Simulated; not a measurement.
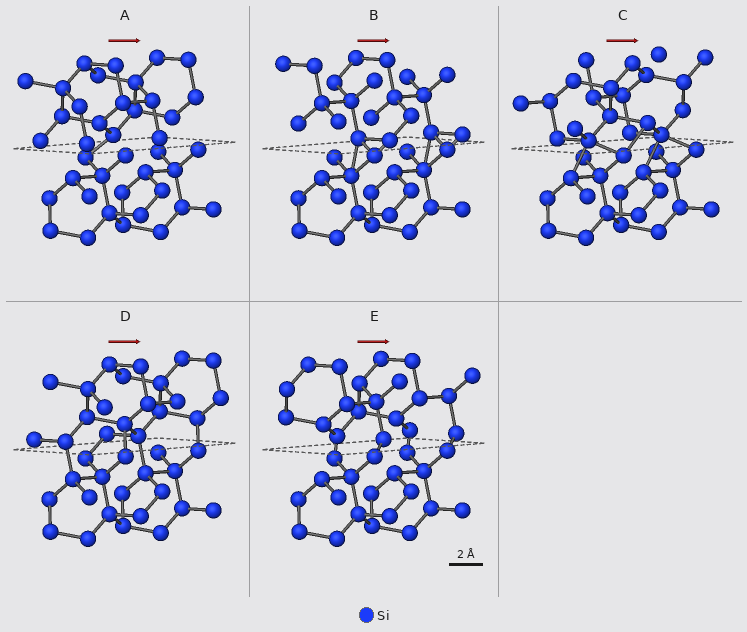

Energy scan for a crystal of Si (Ia-3), in which the crystal above a cut along the (0 1 1) plane of the conventional cell (between a plane of Si below and one of Si above, 0.95 Å apart) is slid rigidly by fractions of an in-plane lattice vector 9.40 Å long (a generalised stacking fault). One cut stands in each cell, which starts 9.4 Å high; nothing is relaxed, and the dashed outline marks the cut, the arrow on top the direction of slip. A ball-and-stick model of the layers on both sides of the cut, seen from the side, nearly along the cut plane.

Theory: DFT r2SCAN, scalar-relativistic, plane waves, PAW. (plane-wave cutoff 500 eV; k-point mesh 7 × 7 × 4; occupations gaussian; smearing width 0.15 eV; no spin polarisation). Energies (free energies at the smearing named) are counted from the relaxed crystal.

Order these geometries by energy, lowest first.

Answer. Lowest first: D (the slip 0.00, 0 mJ/m²), C (the slip 0.167, 1991 mJ/m²), A (the slip 0.833, 2812 mJ/m²), E (the slip 0.667, 11791 mJ/m²), B (the slip 0.50, 14184 mJ/m²). Over the whole scan: the curve starts and ends at zero, since a full lattice vector restores the crystal. Its highest computed point is 14184 mJ/m² at slip 0.50. The points are too sparse to place its extrema closely. Relaxation across the fault would lower the values.

Time and hardware: 5 of the runs behind this (r2SCAN single point; inputs of 16 atoms) needed 62 s to 2 min of wall time each (median 1.9 min), on 2 threads of Arm Neoverse V2. Launch command: `dft run input.yaml --threads 2 --pin off --max-ram 5120MiB --backend cpu --events-out ev --progress --plain --runs-dir out`. The hosts were shared, so the times are rough. The program was a development build.
